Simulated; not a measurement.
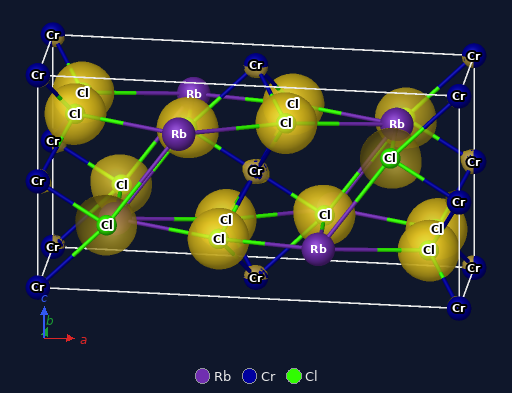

The picture shows: RbCrCl3. Density of the Kohn–Sham states from −6.3 to −2.9 eV about the valence-band maximum (a separate group of bands), scaled to one electron a cell: yellow surface at 0.015 1/Å³, in the conventional cell seen at an oblique angle.

Space group C2/m; spin-polarised. Net moment 0.0 μB in the 10-atom cell of the calculation; not all magnetic orders were tried. The cell comes from a database of computed structures, not from a measurement.

Computed with DFT PBE, scalar-relativistic, plane waves, PAW.

In a PAW calculation such maps are meaningful between the atoms, not at the nuclei.

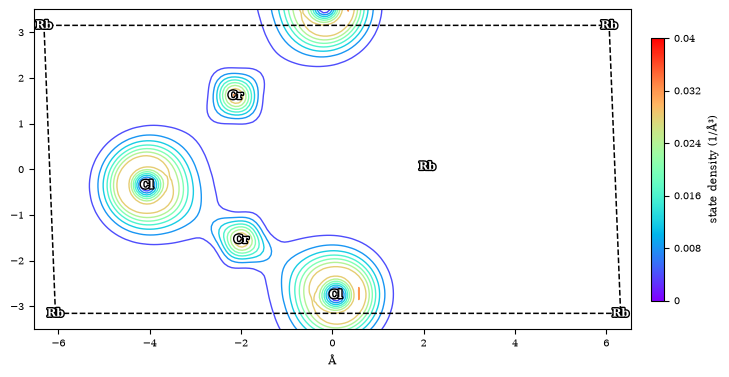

The same field as a map on the (010) plane of the conventional cell.

**Which atoms and orbitals make up these states?**

Löwdin projections on the PAW files' atomic orbitals give Cl 3p (90 %).
In space (atomic cells sized by Bader volumes) the density divides as Cl about 90 %, Cr little and Rb little.
The group holds 36 electrons when full, in the cell of the calculation (10 atoms).
Up and down spins contribute about equally.

Of two timed runs behind this (inputs of 10 atoms), the shorter took 50 s of wall time and the longer 2.9 min, on 2 threads of Arm Neoverse N1. Launch command: `dft run input.yaml --threads 2 --pin off --max-ram 4096MiB --backend cpu --events-out ev --progress --plain --runs-dir out`. The hosts were shared, so the times are rough. The program was a development build.
